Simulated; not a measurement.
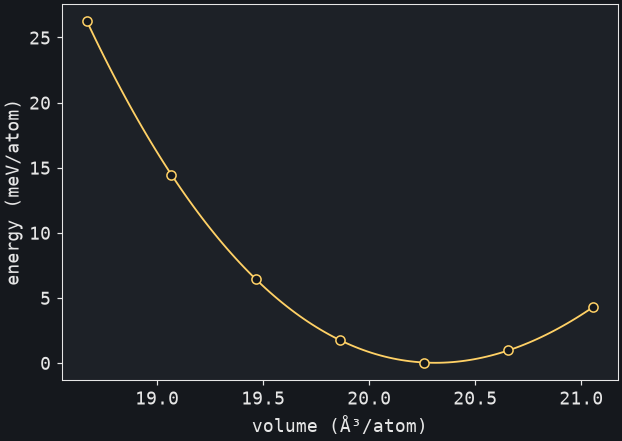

The figure shows the energy against volume for BaF₂, space group Fm-3m (No. 225).

The given structure:
```
Ba F
1.0
     0.00000    3.10005    3.10005
     3.10005    0.00000    3.10005
     3.10005    3.10005    0.00000
Ba F
1 2
Direct
  0.00000 0.00000 0.00000
  0.75000 0.75000 0.75000
  0.25000 0.25000 0.25000
```

How it was computed, with an electronic-structure code: all-electron LAPW DFT, no spin polarisation; energies at scaled volumes of the given cell, shape and fractions fixed, counted from the fit's minimum, third-order Birch-Murnaghan fit. Level: PBE.

k mesh 8×8×8; occupations Fermi–Dirac; smearing width 0.05 eV; potentials all electron LAPW, scalar relativistic; program settings basis error eV/atom 0.001.

From this curve and the settings, what does the calculation give for the pressure at the same points?

The pressure falls from 5.55 GPa at volume 18.67 Å³/atom to −1.78 GPa at 21.05 Å³/atom, and changes sign near 20.31 Å³/atom.

```csv
volume (Å³/atom),pressure (GPa)
18.67,5.55
19.07,3.96
19.46,2.54
19.86,1.27
20.26,0.14
20.66,-0.87
21.05,-1.78
```

Time and hardware: the PBE equation of state behind this (3 atoms in its input) took 37 s on 2 threads of Arm Neoverse V1. The host was shared, and the program was a development build.
